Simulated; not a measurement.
# Geometry relaxation, with input and output: Si₃₁S (charge +1) (part 2 of 3)

The same run, continued: Si₃₁S (defect cell, 32 atoms in the cell, total charge +1); DFT PBEsol, scalar-relativistic, plane waves, PAW, spin-polarised; cutoff 420 eV, 3×3×3 k-mesh, Gaussian smearing of 0.02 eV, collinear spins. The structure derives from a Materials Project entry. It belongs to a series of runs on one base structure; here: S on a Si site (a), charge +1, atoms relaxed at the host's cell.

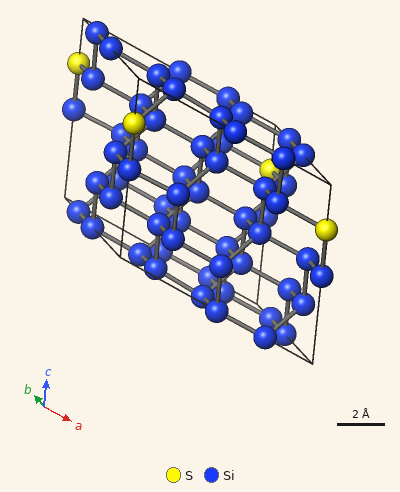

**Figure 1.** The geometry at step 4 of the log (ball-and-stick view of the cell of the calculation, seen slightly off an axis).

Output, continued
```
Per-site moments (μB) at R_I (Å): [(0.017270242452057497, 0.9994975087250495), (0.0006810282822016271, 0.9651699139070197), (0.0006814592296306896, 0.9651955446359469), (0.0052317651172238, 0.9725764736047262), (0.0006823698665909363, 0.9651886518453128), (0.005234593258233179, 0.9726130310002683), (0.0006843184335521981, 0.9651975877929527), (0.0006825828640101394, 0.9651751927314199), (0.0006849504069947623, 0.9651676117029444), (0.0006790142341347526, 0.9651827522421991), (0.0006822794686192268, 0.9652114947499696), (0.0052341922667549935, 0.9725963711069274), (0.0006788768143103786, 0.9651964649812149), (0.0006794310494032537, 0.965195333706649), (0.0006823532386521972, 0.9651953327742482), (0.0006798573235462756, 0.9652146029342422), (0.014531347978826176, 0.9683309752214383), (0.0019537575580106416, 0.9651835976196368), (0.014536842501966801, 0.9683157834345696), (0.0019526112739275397, 0.9652146029342422), (0.0019514884859610795, 0.9651827522421991), (0.0019536821563772523, 0.9652020645661101), (0.0019531811496381183, 0.9651975877929527), (0.0019530585213869028, 0.9651787784288274), (0.014544082298273605, 0.9684478587579689), (0.0019521001222218848, 0.9651676117029444), (0.014519223338266291, 0.9683464449375605), (0.001955387716122885, 0.9651699139070197), (0.0019515804631489355, 0.9651977988716286), (0.0019495365316990808, 0.9651955446359469), (0.001954894625305554, 0.9651953327742482), (0.0019536661658285537, 0.965195333706649)]
Free energy (F): -20156.825810 eV
Harris-Foulkes:  -20156.825810 eV  (|F-HF|=7.28e-12)
Internal energy: -20156.823107 eV  (E = F + TS)
E sigma→0 (E₀):  -20156.824458 eV
Entropy (-TS):   -0.002703 eV (-0.084 meV/atom)
Fermi energy:    6.656837 eV
--- Per-component energies (eV) ---
  E_band       = 122.320400
  E_kinetic    = 1338.863817
  E_local      = -987.578472  (includes V_loc(G=0)·N_el)
  E_nonlocal   = 831.622496
  E_hartree    = 271.850118
  E_xc         = -1779.714857
  E_vxc        = -1524.286710  (∫ρ·V_xc dr)
  E_paw        = -16049.722754  (= ΣΔE_a)
  E_vpaw       = -80.001147  (= ΣTr[D̂ρ^β])
  E_aug_tail   = 0.000187  (compensation charges beyond the density's cutoff)
  E_ewald      = -3783.183972
  E_core_change = 1.040330  (= ΣΔE_core)
  E_smearing   = -0.002703  (= −TS)
  E_closure    = 0.000000  (closes the sum)
  E_deformation_potential = 12.515948  (in the stress; not in F)
  Σ components = -20156.825810   (vs F -20156.825810, Δ=0.00e0)
--- Forces (eV/Å), atoms counted from 1 ---
  atom   1  S      0.00025232    -0.00090690     0.00106903
  atom   2  Si     0.00047525    -0.00022386    -0.00043154
  atom   3  Si    -0.00062485     0.00107244     0.00032894
  atom   4  Si    -0.00069080     0.00392799     0.00040895
  atom   5  Si     0.00150792    -0.00072937     0.00185550
  atom   6  Si     0.00090649     0.00231759     0.00068310
  atom   7  Si    -0.00086837    -0.00035520     0.00014048
  atom   8  Si    -0.00003240     0.00298575    -0.00136670
  atom   9  Si    -0.00247330    -0.00219294    -0.00076844
  atom  10  Si     0.00009349     0.00024455    -0.00039465
  atom  11  Si     0.00064539     0.00002813     0.00149291
  atom  12  Si     0.00045263     0.00277027     0.00115229
  atom  13  Si    -0.00069131     0.00017322    -0.00116180
  atom  14  Si    -0.00026519    -0.00016171     0.00009117
  atom  15  Si     0.00127329    -0.00112551    -0.00011580
  atom  16  Si     0.00075821     0.00052138    -0.00104111
  atom  17  Si     0.00040915    -0.00086923     0.00113805
  atom  18  Si    -0.00090058     0.00073459    -0.00147932
  atom  19  Si     0.00026347    -0.00112500    -0.00180612
  atom  20  Si     0.00104440    -0.00040024    -0.00099431
  atom  21  Si    -0.00102395    -0.00020964     0.00057850
  atom  22  Si     0.00135954    -0.00071595     0.00136192
  atom  23  Si    -0.00013011    -0.00260785     0.00098402
  atom  24  Si    -0.00046197    -0.00099187     0.00002276
  atom  25  Si    -0.00175285     0.00023137     0.00004881
  atom  26  Si    -0.00088818    -0.00009988    -0.00116087
  atom  27  Si     0.00178063     0.00016280    -0.00088547
  atom  28  Si     0.00030938     0.00077574    -0.00083936
  atom  29  Si    -0.00031293    -0.00204310     0.00023736
  atom  30  Si     0.00013244     0.00046419     0.00017615
  atom  31  Si    -0.00110120    -0.00027176    -0.00060509
  atom  32  Si     0.00055509    -0.00138148     0.00127972
  max |Σ_I F_I| component: 1.47e-6 eV/Å
--- Charged-cell corrections in eV (Makov–Payne, q = +1.000 e, ε = 13.292) ---
  F (periodic)     = -20156.825810  (uncorrected; the corrections below are reported, never added to it)
  E_corr1          = +0.181384  (monopole, q²α_M/2εL)
  F Makov-Payne    = -20156.644426  (F + E_corr1; no measured alignment; for a localised charge, not one spread in a band: unchecked)
  no potential alignment in this run, which stands beside a crystal: run the host's input off dft write-host-input, and read the two finished runs by dft place-levels (neither reads a slab, a wire or a sheet, whose cell leaves a vacuum)
--- Band table (eV; the first three rows and the last of 28) ---
  k-point 0 ↑: bands = ["-8.5461", "-5.5807", "-3.9055", "-3.9050", "-3.9045", "-3.7408", "-3.7407", "-3.7406", "-3.7158", "-3.7155", "-3.7154", "-3.6419", "-3.6417", "-2.3187", "-1.7548", "-1.7546", "-1.7545", "-1.6445", "-1.6445", "-0.2945", "0.1655", "0.1665", "0.1671", "0.7033", "0.7035", "0.7035", "0.7151", "0.7152", "0.7153", "0.7378", "0.7378", "1.6165", "1.6165", "1.6167", "2.2861", "2.3645", "2.3646", "2.4044", "2.4045", "2.4046", "2.4363", "2.4363", "2.4364", "3.0986", "3.0986", "3.0988", "3.3201", "3.3202", "3.3203", "4.2959", "4.2961", "4.2963", "4.7668", "4.7669", "4.7670", "4.8454", "4.8455", "4.8921", "4.9253", "4.9257", "4.9258", "6.0321", "6.0325", "6.0326", "6.1252", "6.7429", "6.7431", "6.7433", "6.8514", "6.8515", "7.6872", "8.0222", "8.0230", "8.0236", "8.5185", "8.5186", "8.5186", "8.5810", "8.5811", "8.5811", "8.6039", "8.6039", "8.6971", "8.6972", "8.6973", "9.2812", "10.0599", "10.0602", "10.0611", "10.8604", "10.8813", "10.8814", "10.9651", "10.9652", "10.9654", "10.9676", "10.9677"]
  k-point 1 ↑: bands = ["-8.5437", "-5.3966", "-4.7382", "-4.2554", "-4.2083", "-4.1340", "-3.8474", "-3.5490", "-3.3588", "-3.1721", "-3.0842", "-3.0397", "-2.8852", "-2.8008", "-2.5888", "-1.9435", "-1.6432", "-1.0510", "-0.7211", "-0.5729", "-0.5288", "-0.4211", "-0.3409", "-0.3360", "0.2029", "0.2863", "0.6849", "0.7259", "0.7955", "0.8944", "1.3361", "1.6964", "1.8319", "2.0471", "2.3334", "2.5157", "2.5415", "2.5477", "2.6050", "2.8440", "2.8852", "2.9817", "3.1915", "3.3209", "3.3778", "3.5646", "3.6697", "3.7111", "3.7239", "3.7394", "3.8503", "3.9604", "3.9787", "4.1271", "4.1665", "4.2366", "4.4452", "4.6331", "4.7812", "4.7961", "4.8681", "5.2376", "5.4445", "5.9533", "6.6222", "7.1241", "7.3175", "7.3593", "7.5613", "7.7132", "7.9995", "8.2409", "8.2640", "8.2963", "8.6831", "8.7127", "8.7404", "8.7525", "8.7941", "8.8127", "8.8777", "8.8959", "8.9814", "9.0748", "9.1434", "9.2712", "9.3756", "9.4689", "9.5101", "9.5592", "9.6849", "9.7213", "9.7756", "9.8227", "9.8702", "9.8831", "9.9340"]
  k-point 2 ↑: bands = ["-8.5437", "-5.3967", "-4.7382", "-4.2554", "-4.2084", "-4.1337", "-3.8474", "-3.5489", "-3.3587", "-3.1723", "-3.0844", "-3.0395", "-2.8852", "-2.8009", "-2.5890", "-1.9436", "-1.6430", "-1.0510", "-0.7214", "-0.5728", "-0.5284", "-0.4212", "-0.3406", "-0.3358", "0.2022", "0.2868", "0.6849", "0.7259", "0.7953", "0.8943", "1.3361", "1.6963", "1.8320", "2.0470", "2.3337", "2.5155", "2.5414", "2.5475", "2.6050", "2.8440", "2.8852", "2.9817", "3.1914", "3.3210", "3.3779", "3.5647", "3.6699", "3.7107", "3.7238", "3.7394", "3.8502", "3.9606", "3.9784", "4.1277", "4.1667", "4.2367", "4.4453", "4.6332", "4.7815", "4.7958", "4.8679", "5.2379", "5.4444", "5.9529", "6.6221", "7.1240", "7.3174", "7.3594", "7.5617", "7.7131", "8.0000", "8.2403", "8.2643", "8.2964", "8.6828", "8.7123", "8.7402", "8.7527", "8.7937", "8.8126", "8.8778", "8.8963", "8.9814", "9.0748", "9.1433", "9.2714", "9.3752", "9.4691", "9.5101", "9.5587", "9.6853", "9.7218", "9.7752", "9.8227", "9.8702", "9.8831", "9.9346"]
  k-point 13 ↓: bands = ["-8.5145", "-5.1863", "-4.6328", "-4.6324", "-4.5242", "-4.1702", "-3.8164", "-3.5655", "-3.5653", "-3.5587", "-2.8884", "-2.3104", "-2.3101", "-2.1986", "-1.9354", "-1.6270", "-1.6266", "-1.5189", "-1.1664", "-0.8461", "-0.8459", "-0.6911", "-0.6517", "-0.5789", "-0.5787", "-0.5634", "0.8364", "1.2607", "1.2615", "1.5105", "1.8978", "1.9556", "2.0916", "2.0920", "2.2219", "2.2718", "2.4239", "2.4241", "2.5351", "2.8853", "2.8960", "2.8963", "3.1070", "3.4668", "3.4671", "3.5452", "3.8256", "3.8257", "3.8407", "3.8580", "4.1029", "4.1994", "4.1997", "4.2514", "4.4408", "4.4483", "4.4486", "4.6014", "4.7448", "4.7454", "4.9000", "4.9601", "5.0029", "5.0034", "6.6448", "6.9761", "7.6292", "7.6297", "7.7208", "7.9365", "7.9412", "8.0650", "8.1680", "8.1881", "8.1882", "8.4705", "8.6455", "8.6459", "8.9064", "9.0853", "9.0856", "9.2556", "9.3219", "9.4634", "9.4639", "9.4843", "9.5092", "9.5796", "9.5800", "9.5818", "9.6799", "9.6814", "9.6816", "9.7146", "9.7923", "10.1367", "10.2927"]
--- Relaxed structure (4 steps of the walk, 4 accepted, 0 SCFs on fresh bases) ---
  F+E_penalty+E_count = -20156.82580978 eV   max|allowed force component| = 3.928e-3 eV/Å
  atoms:
    - { symbol: S, position: [0.00037428213801338206, -6.388222326303428e-5, 0.7494471581087748] }
    - { symbol: Si, position: [0.7533346769463507, 0.2526999377137025, 0.7494634220093954] }
    - { symbol: Si, position: [0.7533916268318175, -8.252036858391598e-5, 0.0022278743640941623] }
    - { symbol: Si, position: [0.500230071796212, 0.49987811989366115, 0.7493399701637533] }
    - { symbol: Si, position: [0.5000685829687895, 0.24691393977521986, -0.0035804211872971226] }
    - { symbol: Si, position: [0.5002897743402438, -9.323502611174872e-5, 0.24935405757757692] }
    - { symbol: Si, position: [0.25311481579665124, 0.7528987589272969, 0.7494509364457747] }
    - { symbol: Si, position: [0.247300524901783, 0.4996537273574765, -0.0035275127527813754] }
    - { symbol: Si, position: [0.24736833492194882, 0.2469150836636136, 0.2492862230144426] }
    - { symbol: Si, position: [0.2530930842947683, -0.00014139221042279437, 0.5024710352950214] }
    - { symbol: Si, position: [0.00032890308630878495, 0.7529615756756327, 0.0021563753303494027] }
    - { symbol: Si, position: [0.0002982068598958998, 0.49988041048222465, 0.2493828388291073] }
    - { symbol: Si, position: [0.00026620675612845646, 0.2526433952130012, 0.5024766561154828] }
    - { symbol: Si, position: [0.7476022895775862, 0.7471416919670425, 0.24966915190360622] }
    - { symbol: Si, position: [0.7476747828550081, 0.5002509247678524, 0.4967703586405825] }
    - { symbol: Si, position: [0.5006714902686219, 0.7472739001350986, 0.49672549477856953] }
    - { symbol: Si, position: [0.00035346172561309674, -0.00010317096150111449, 0.49187394867201206] }
    - { symbol: Si, position: [0.7502524951493572, 0.2514715716608508, 0.49942927002512805] }
    - { symbol: Si, position: [0.7428700444050381, -2.059058847765638e-7, 0.7495300218556279] }
    - { symbol: Si, position: [0.4988327793782035, 0.49844134699001963, 0.49788438770635135] }
    - { symbol: Si, position: [0.5018735701367636, 0.24991694514891746, 0.7494229821618192] }
    - { symbol: Si, position: [0.5019496190877734, -7.077614754341655e-5, -0.0006042269707001169] }
    - { symbol: Si, position: [0.25191594046818044, 0.7498402150018757, 0.49943071593416904] }
    - { symbol: Si, position: [0.25028241054306094, 0.501441592338851, 0.7494655100640695] }
    - { symbol: Si, position: [0.25783985503217355, 0.2574151348042741, 0.007021707193065651] }
    - { symbol: Si, position: [0.25032162122944074, -0.00010793274286839645, 0.251046664011935] }
    - { symbol: Si, position: [0.0004306405302136841, 0.7425163239977515, 0.7494775936816229] }
    - { symbol: Si, position: [0.00031721448217619796, 0.501537625230903, -0.0005731869762042874] }
    - { symbol: Si, position: [0.0003680484040932416, 0.2499247116871037, 0.25108047100944336] }
    - { symbol: Si, position: [0.7502738231535176, 0.749846663067547, 0.0009336292628401742] }
    - { symbol: Si, position: [0.7487565702428478, 0.4983289107835911, 0.24788945861707581] }
    - { symbol: Si, position: [0.49880920989142086, 0.7483728254026731, 0.24786088831529363] }
--- Löwdin populations: 32 sites ---
  site symbol       q [e]    m [muB]
     0      S      5.9924     0.0322
     1     Si      3.9442     0.0018
     2     Si      3.9442     0.0018
     3     Si      3.9527     0.0156
     4     Si      3.9442     0.0018
     5     Si      3.9527     0.0156
     6     Si      3.9442     0.0018
     7     Si      3.9442     0.0018
     8     Si      3.9442     0.0018
     9     Si      3.9442     0.0018
    10     Si      3.9442     0.0018
    11     Si      3.9527     0.0156
    12     Si      3.9442     0.0018
    13     Si      3.9442     0.0018
    14     Si      3.9442     0.0018
    15     Si      3.9442     0.0018
    16     Si      3.8277     0.0453
    17     Si      3.9391     0.0068
    18     Si      3.8277     0.0453
    19     Si      3.9391     0.0067
    20     Si      3.9391     0.0067
    21     Si      3.9391     0.0068
    22     Si      3.9391     0.0068
    23     Si      3.9391     0.0067
    24     Si      3.8277     0.0453
    25     Si      3.9391     0.0067
    26     Si      3.8276     0.0452
    27     Si      3.9391     0.0068
    28     Si      3.9391     0.0068
    29     Si      3.9391     0.0067
    30     Si      3.9391     0.0068
    31     Si      3.9391     0.0068
  spilling = 0.009607 (of n_electrons = 129.000000)
```

File populations.tsv
```
# site	symbol	l	j	q_up	q_dn
# orbitals = lowdin
# n_electrons = 129.000000
# spilling = 0.009607
0	S	0_3S	-	0.876198	0.848719
0	S	1_3P	-	2.136071	2.131379
1	Si	0_3S	-	0.590359	0.589737
1	Si	1_3P	-	1.382617	1.381461
2	Si	0_3S	-	0.590360	0.589737
2	Si	1_3P	-	1.382616	1.381462
3	Si	0_3S	-	0.602128	0.595635
3	Si	1_3P	-	1.382030	1.372909
4	Si	0_3S	-	0.590403	0.589780
4	Si	1_3P	-	1.382591	1.381429
5	Si	0_3S	-	0.602157	0.595654
5	Si	1_3P	-	1.382003	1.372883
6	Si	0_3S	-	0.590371	0.589747
6	Si	1_3P	-	1.382612	1.381448
7	Si	0_3S	-	0.590407	0.589783
7	Si	1_3P	-	1.382586	1.381422
8	Si	0_3S	-	0.590399	0.589775
8	Si	1_3P	-	1.382577	1.381415
9	Si	0_3S	-	0.590365	0.589742
9	Si	1_3P	-	1.382614	1.381463
10	Si	0_3S	-	0.590371	0.589749
10	Si	1_3P	-	1.382624	1.381462
11	Si	0_3S	-	0.602160	0.595653
11	Si	1_3P	-	1.382000	1.372883
12	Si	0_3S	-	0.590392	0.589767
12	Si	1_3P	-	1.382595	1.381443
13	Si	0_3S	-	0.590375	0.589753
13	Si	1_3P	-	1.382610	1.381457
14	Si	0_3S	-	0.590380	0.589757
14	Si	1_3P	-	1.382623	1.381458
15	Si	0_3S	-	0.590378	0.589755
15	Si	1_3P	-	1.382621	1.381465
16	Si	0_3S	-	0.625346	0.620765
16	Si	1_3P	-	1.311145	1.270464
17	Si	0_3S	-	0.591948	0.590505
17	Si	1_3P	-	1.380981	1.375665
18	Si	0_3S	-	0.625332	0.620743
18	Si	1_3P	-	1.311162	1.270475
19	Si	0_3S	-	0.591939	0.590497
19	Si	1_3P	-	1.380987	1.375684
20	Si	0_3S	-	0.591945	0.590502
20	Si	1_3P	-	1.380978	1.375677
21	Si	0_3S	-	0.591920	0.590476
21	Si	1_3P	-	1.381006	1.375700
22	Si	0_3S	-	0.591957	0.590513
22	Si	1_3P	-	1.380976	1.375662
23	Si	0_3S	-	0.591917	0.590473
23	Si	1_3P	-	1.381009	1.375704
24	Si	0_3S	-	0.625391	0.620795
24	Si	1_3P	-	1.311087	1.270399
25	Si	0_3S	-	0.591931	0.590486
25	Si	1_3P	-	1.380999	1.375694
26	Si	0_3S	-	0.625234	0.620641
26	Si	1_3P	-	1.311174	1.270553
27	Si	0_3S	-	0.591905	0.590461
27	Si	1_3P	-	1.381019	1.375701
28	Si	0_3S	-	0.591967	0.590524
28	Si	1_3P	-	1.380968	1.375659
29	Si	0_3S	-	0.591964	0.590520
29	Si	1_3P	-	1.380962	1.375665
30	Si	0_3S	-	0.591938	0.590495
30	Si	1_3P	-	1.380996	1.375677
31	Si	0_3S	-	0.591969	0.590526
31	Si	1_3P	-	1.380965	1.375649
```

The PBEsol relaxation behind this (32 atoms in its input) took 6.7 min (wall time) on 4 threads of Arm Neoverse V1, with a peak memory of 2.3 GiB. The command was `dft run input.yaml --threads 4 --pin off --max-ram 8192MiB --backend cpu --events-out ev --progress --plain --runs-dir out`. The machine was shared, and the program was a development build.
